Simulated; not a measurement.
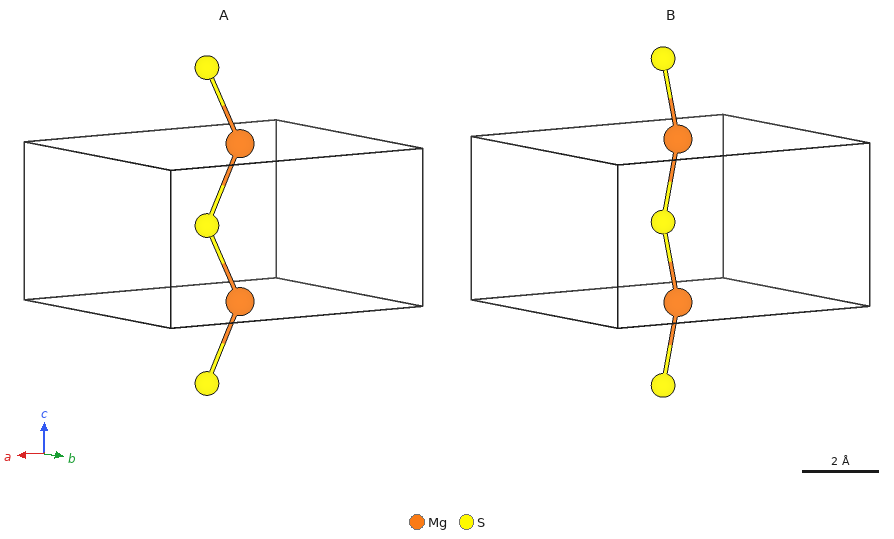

Two geometries of a wire of composition MgS, drawn at one scale. One is the start of a relaxation, the other its converged end. The picture is a ball-and-stick view of the cell of the calculation, with the vacuum cut short, seen from a free direction.

Method: DFT PBE, scalar-relativistic, plane waves, PAW. (plane-wave cutoff 420 eV; k-point mesh 1 × 1 × 15; occupations gaussian; smearing width 0.05 eV; collinear spin; cell relaxed at fixed a, b, alpha, beta, gamma; force threshold 0.01 eV/Å; at most 45 steps)

### Which one is relaxed?

Structure B is the relaxed one. Case: zigzag chain of atoms. Over 6 accepted moves (7 points after the start) the energy falls by 0.197 eV per cell of the calculation. The largest force component goes from 1.1 to 0.0012 eV/Å. The SCF was repeated once at an unchanged geometry on a basis and grid sized afresh for the cell, which shifted the energy by less than 0.05 meV per cell of the calculation at most. The largest moves relative to the layer's centre, 0.29 Å, are those of Mg and S atoms. Largest moves by element: Mg 0.29 Å, S 0.29 Å. Along the periodic axis the drawn cell goes c 4.236 → 4.381 Å (+3.4 %). Among the contacts that change: Mg–S 2.368 → 2.241 Å. Among the angles between lasting bonds that change: S–Mg–S 126.9° → 155.5°, Mg–S–Mg 126.9° → 155.5°. The program noted that the starting moments weren't kept.

Timing: the PBE cell relaxation behind this (2 atoms in its input) took 21 s of wall time on 2 threads of AMD EPYC 9R45 (Zen 5), with a peak memory of 0.66 GiB. The command was `dft run input.yaml --threads 2 --pin off --max-ram 5120MiB --backend cpu --events-out ev --progress --plain --runs-dir out`. The host was shared with other jobs. The program was a development build.
